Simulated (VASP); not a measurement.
System: Cu₃N, space group Pm-3m (No. 221), 4 atoms in the cell; cubic a = 3.807 Å. Starting point: PBE, VASP PAW PBE potentials, release 64 (Cu_GW, N_GW), no spin polarisation, no spin-orbit coupling, 3×3×3 k mesh, 450 eV cutoff, Gaussian smearing of 0.01 eV (VASP 6.6.1). Many-body step: G0W0 with cutoff of the response function 120 eV, frequency points 64, empty bands 96 and GW iterations 1.

In PBE the smallest gap over these k points is 1.61 eV, with direct gaps of 2.79 eV at Γ, 2.99 eV at (0.33, 0.33, 0.33) and 3.02 eV at (0.33, 0.33, 0.00).

**What does G0W0 give?**

Over the k points that were corrected, the smallest gap goes from 1.61 eV in PBE ((0.33, 0.33, 0.33) to Γ) to 2.57 eV in G0W0 ((0.33, 0.33, 0.33) to Γ), a change of +0.96 eV (+60 %). Counted from the valence top, the lowest empty level moves by +0.96 eV at Γ, +0.59 eV at (0.33, 0.33, 0.33) and +0.50 eV at (0.33, 0.33, 0.00); over the 4 points that were corrected the shifts run from +0.50 to +0.96 eV: a spread of 0.46 eV on a mean of 0.74 eV, so one scissor shift doesn't describe this level. The top filled level also moves against the valence top, by −0.09 eV at Γ. The quasiparticle weight (renormalisation factor) lies between 0.62 and 0.74 for the top filled and first empty levels.

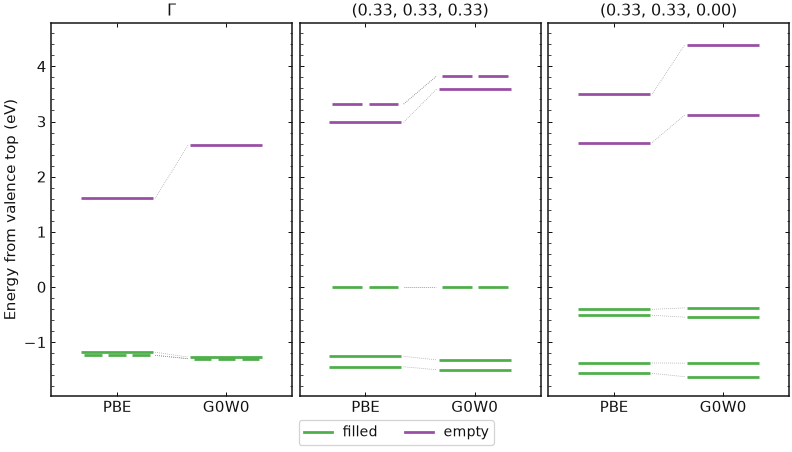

Levels at Γ, (0.33, 0.33, 0.33) and (0.33, 0.33, 0.00) in PBE and in G0W0, each set counted from its own valence top.

```csv
k point,PBE direct gap (eV),G0W0 direct gap (eV)
Γ,2.79,3.84
"(0.33, 0.33, 0.33)",2.99,3.58
"(0.33, 0.33, 0.00)",3.02,3.50
```

The k mesh is coarse (spacing up to 0.55 Å⁻¹), so the values aren't converged. Bands, screening cutoff and mesh are small and nothing is extrapolated, so the quasiparticle values aren't converged. An odd mesh through Γ misses points on the zone boundary, where band edges often lie.

Run time: the VASP run behind this (4 atoms in its input) took 63 s of wall time on one MPI rank of Intel Xeon 6975P-C (Granite Rapids). Launch command: `mpirun -np 1 vasp_std > vasp.out`. The host was shared, so the time is rough.
